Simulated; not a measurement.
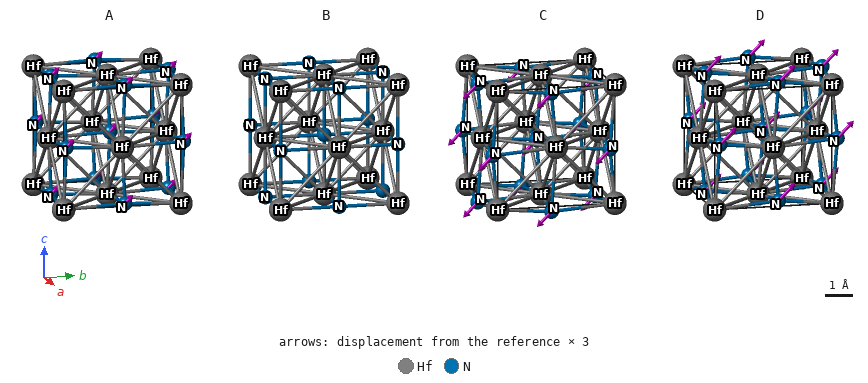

Energy scan for a crystal of HfN (Fm-3m), in which the whole N sublattice is shifted rigidly, towards the nearest copy of atom 2 (N) at 3.195 Å, all else fixed. A ball-and-stick model of the conventional cell (4 times the calculation's cell), seen slightly off an axis. Purple arrows: displacements from the reference. Lengths and directions refer to the drawn axes.

Theory: DFT PBE, scalar-relativistic, plane waves, PAW. Set-up: plane-wave cutoff 420 eV; k-point mesh 18 × 18 × 18; occupations gaussian; smearing width 0.15 eV; no spin polarisation. Energies (free energies at the smearing named) are counted from the cell as listed in its source, which wasn't relaxed.

### Rank the frames from lowest to highest energy.

Lowest first: B (the displacement 0.00 Å, 0 meV/cell), A (the displacement −0.15 Å, 132 meV/cell), C (the displacement 0.2625 Å, 402 meV/cell), D (the displacement −0.30 Å, 525 meV/cell). Over the whole scan: of the computed points the lowest is at the displacement 0.00 Å, 0 meV/cell. At the ends of the scan the energy is 525 meV/cell (−0.30 Å) and 525 meV/cell (0.30 Å). A fit over the points gives a curvature at zero of about 12 eV/Å² per cell. The well is symmetric. At the highest point the shortest interatomic distance is 2.06 Å, against 2.26 Å in the reference. The distortion takes the space group from Fm-3m to Imm2.

Time and hardware: 9 of the runs behind this (PBE single point; inputs of 2 atoms) took 7.3 to 94 s of wall time each (median 67 s), on one thread of Arm Neoverse N1 or Arm Neoverse V1. Launch command: `dft run input.yaml --threads 1 --pin off --max-ram 2560MiB --backend cpu --events-out ev --progress --plain --runs-dir out`. The hosts were shared, so the times are rough. The program was a development build.
